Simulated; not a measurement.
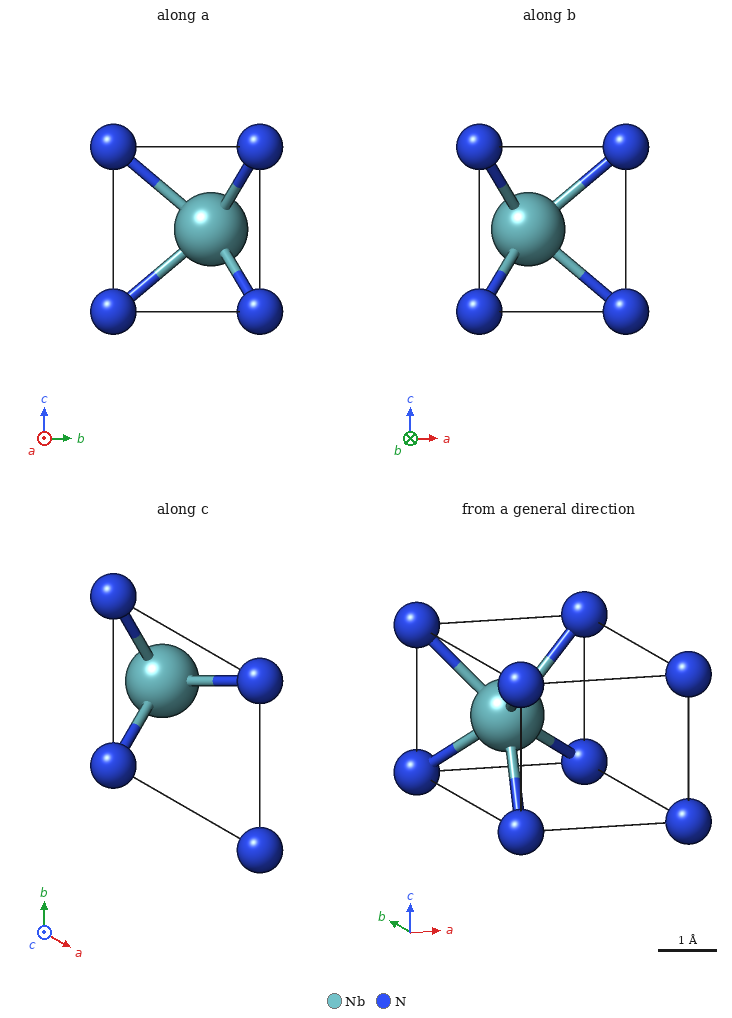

The crystal in a ball-and-stick representation, seen along the a axis, along the b axis, along the c axis and from a general direction. Atoms at the boundary of the conventional unit cell (the box) are drawn once for each face, edge or corner they touch.

Size of the cell: a = 2.935 Å, b = 2.935 Å, c = 2.856 Å, α = 90.00°, β = 90.00°, γ = 120.00°.

Pairs joined by sticks: N–Nb up to 2.79 Å, Nb–Nb up to 3.02 Å (cut-off distances).

### Which compound is drawn?

NbN. The cell holds 1 Nb, 1 N, counting shared atoms by their share.

### Which space group does it belong to?

P-6m2 (No. 187), with Nb on 1d and N on 1a.

### To which structure type does it belong?

Tungsten carbide (WC) type.

### Describe the bonded network.

The bonds build a three-dimensional framework.

Starting structure: a structure as deposited in the Crystallography Open Database, with elements exchanged, so it need not be a known form of the compound. The final geometry of a relaxation with DFT PBEsol, scalar-relativistic, plane waves, PAW is shown.

Timing: the PBEsol cell relaxation behind this (2 atoms in its input) took 33 s on one thread of Intel Xeon at 2.7 GHz, with a peak memory of 0.43 GiB. Launch command: `dft run input.yaml --threads 1 --pin off --max-ram 2560MiB --backend cpu --events-out ev --progress --plain --runs-dir out`. The host was shared with other jobs. The program was a development build.
